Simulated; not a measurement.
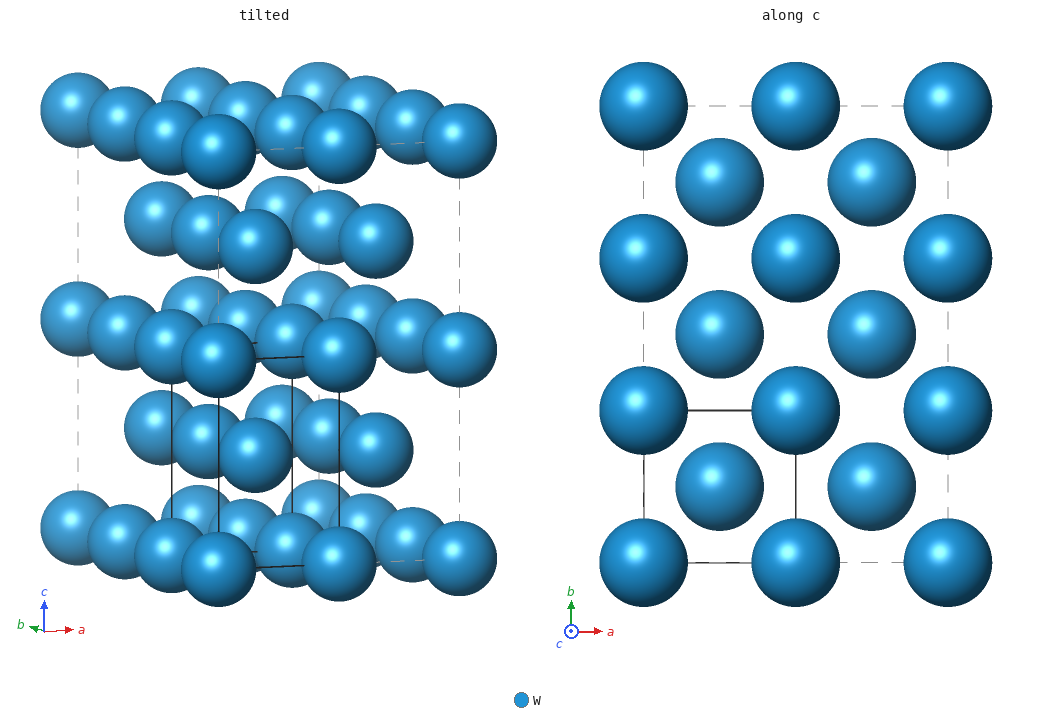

We look at a spheres-only model of the crystal slightly off an axis and along the c axis. The picture spans 2×3×2 cells, one conventional unit cell being drawn with solid lines.

W, space group I4/mmm (No. 139), a = 2.87 Å, b = 2.87 Å, c = 4.67 Å, α = 90.00°, β = 90.00°, γ = 90.00°.

Setup: DFT PBEsol, scalar-relativistic, plane waves, PAW; plane waves to 420 eV, k-points about 0.13 Å⁻¹ apart, Gaussian smearing of 0.15 eV, no spin polarisation.

Question: Is it conducting or gapped at this level?

Answer: No gap: in this calculation bands cross the Fermi level.

Question: What pressure does the calculation give for this cell?

Answer: The computed pressure is -38.3 GPa (stretched: it would shrink). The stress isn't hydrostatic: its largest component is 40.8 GPa in size.

Provenance: a structure as deposited in the Crystallography Open Database. The cell was then strained or its atoms displaced on purpose. It was run through an electronic-structure code as a DFT input.

At this level of theory the run's own cell isn't at rest (stretched, at -38 GPa), so its distances can differ from those at equilibrium, the more so the softer the solid.

The PBEsol single point behind this took 17 s of wall time on one thread of Intel Xeon at 2.5 GHz (Skylake/Cascade Lake), with a peak memory of 0.43 GiB. Launch command: `dft run input.yaml --threads 1 --pin off --max-ram 2560MiB --backend cpu --events-out ev --progress --plain --runs-dir out`. The host was shared, so the time is rough. The program was a development build.
